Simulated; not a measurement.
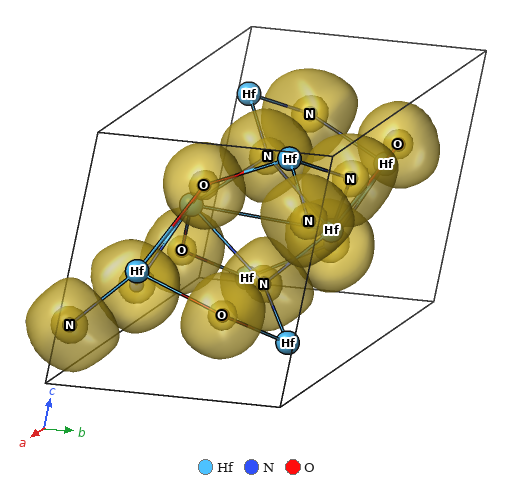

Figure. Hf2N2O. Isosurface of the electron localisation function at 0.65 (yellow), seen slightly off an axis. Core shells and regions of very low density are left out. Sticks mark near contacts.

Space group Cc; a structure from a database of computed crystals, not necessarily the ambient phase.

Method: DFT r2SCAN, scalar-relativistic, plane waves, PAW.

Core electrons are frozen (PAW), and the valence fields are smoothed inside the atomic spheres.

Input file:

```
crystal:
  lattice:
    - [4.687711431, -2.7630712785, 0.0]
    - [4.687711431, 2.7630712785, 0.0]
    - [-3.2196109408, 0.0, 4.8957169801]
  atoms:
    - { symbol: Hf, position: [0.671614, 0.134412, 0.428661] }
    - { symbol: Hf, position: [0.84892, 0.371468, 0.069757] }
    - { symbol: Hf, position: [0.134412, 0.671614, 0.928661] }
    - { symbol: Hf, position: [0.371468, 0.84892, 0.569757] }
    - { symbol: "N", position: [0.041351, 0.947941, 0.73525] }
    - { symbol: "N", position: [0.947941, 0.041351, 0.23525] }
    - { symbol: "N", position: [0.545947, 0.745347, 0.253209] }
    - { symbol: "N", position: [0.745347, 0.545947, 0.753209] }
    - { symbol: O, position: [0.251247, 0.441751, 0.263122] }
    - { symbol: O, position: [0.441751, 0.251247, 0.763122] }
basis:
  ecutwfc: 500
kpoints:
  mp_grid: { grid: [6, 6, 6] }
hamiltonian:
  xc: r2scan
scf:
  occupations: { method: gaussian, width: 0.02 }
output:
  forces: true
  stress: true
  eigenvalues: true
  write_density: true
  write_potential: true
  elf: true
  volumetric_format: npy
relax:
  adjacent_minimum: "off"
  f_tol: 0.005
  max_steps: 80
  cell: { stress_tol: 0.05 }
```

Command:

```sh
dft run input.yaml --threads 2 --pin off --max-ram 5120MiB --backend cpu --events-out ev --progress --plain --runs-dir out
```

Below, planes, directions and counts refer to the conventional cell (a = 9.35 Å, b = 5.51 Å, c = 5.83 Å, α = 90.00°, β = 123.27°, γ = 90.00°).

The fields are those of the run's last geometry, not of the input's.

### Describe the localisation domains.

The ELF exceeds this value in eight regions wrapped around N (the valence shell of each) and four regions wrapped around O (the valence shell of each), counted in one cell of 20 atoms. Any copies at cell faces, edges or corners count once. Along the contacts the grid gives the following. Hf–N (2.02 Å): the ELF peaks at about 0.85 in the valence shell of N, 0.6 Å from its nucleus, and is about 0.25 at the midpoint: no shared electron pair shows on this line. Hf–O (2.06 Å): the ELF peaks at about 0.85 in the valence shell of O, 0.6 Å from its nucleus, and drops to about 0.15 between the two atoms; no shared electron pair shows on this line.

Cost: a run of the r2SCAN cell relaxation behind this (10 atoms in its input) took 7.7 min of wall time on 2 threads of Intel Xeon at 2.7 GHz, with a peak memory of 1.1 GiB. The host was shared, so the time is rough. The program was a development build.
